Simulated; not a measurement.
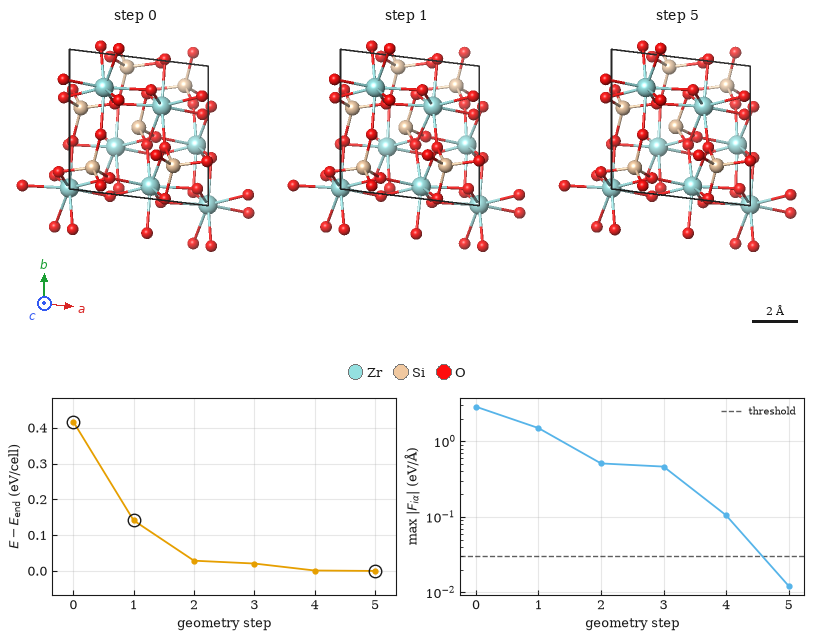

Frames of a relaxation of a defect cell of composition Zr6Si6O23, marked on the history of the run. The picture is a ball-and-stick view of the cell of the calculation (origin shifted), seen along the c axis.

Atoms near the defect were shaken at random by about 0.03 Å in each direction, so part of the fall in energy undoes that.

Method: DFT PBE, scalar-relativistic, plane waves, PAW. (plane-wave cutoff 420 eV; k-point mesh 2 × 2 × 2; occupations gaussian; smearing width 0.02 eV; collinear spin; atoms relaxed in a fixed cell; force threshold 0.03 eV/Å; at most 40 steps)

**What happens along the run?**

After 5 geometry steps the energy has fallen by 0.417 eV per cell of the calculation. The largest force component goes from 2.9 to 0.012 eV/Å. A Si atom moves most: 0.23 Å along [−3 0 −1]. By element the largest moves are Si 0.23 Å, O 0.10 Å, Zr 0.07 Å. The cell doesn't change. Among the contacts that change: O–Si 1.587 → 1.696 Å, O–Zr 2.283 → 2.329 Å, O–Zr 2.283 → 2.243 Å, O–Si 1.664 → 1.696 Å. Among the angles between lasting bonds that change: O–Si–O 118.1° → 108.8°, Zr–O–Si 149.2° → 155.1°, O–Si–O 98.0° → 92.4°. The program noted that the starting moments weren't kept. Cost: 88 s on 8 threads of Arm Neoverse V1, with other jobs on the host, peak memory 2.6 GiB. From step 0 to 1: a Si atom moves most (0.19 Å), energy −0.276 eV per cell of the calculation. From step 1 to 5: an O atom moves most (0.08 Å), energy −0.141 eV per cell of the calculation.

Limits of the set-up: the periodic images lie only 6.7 Å apart, so the values are limited by the cell's size.
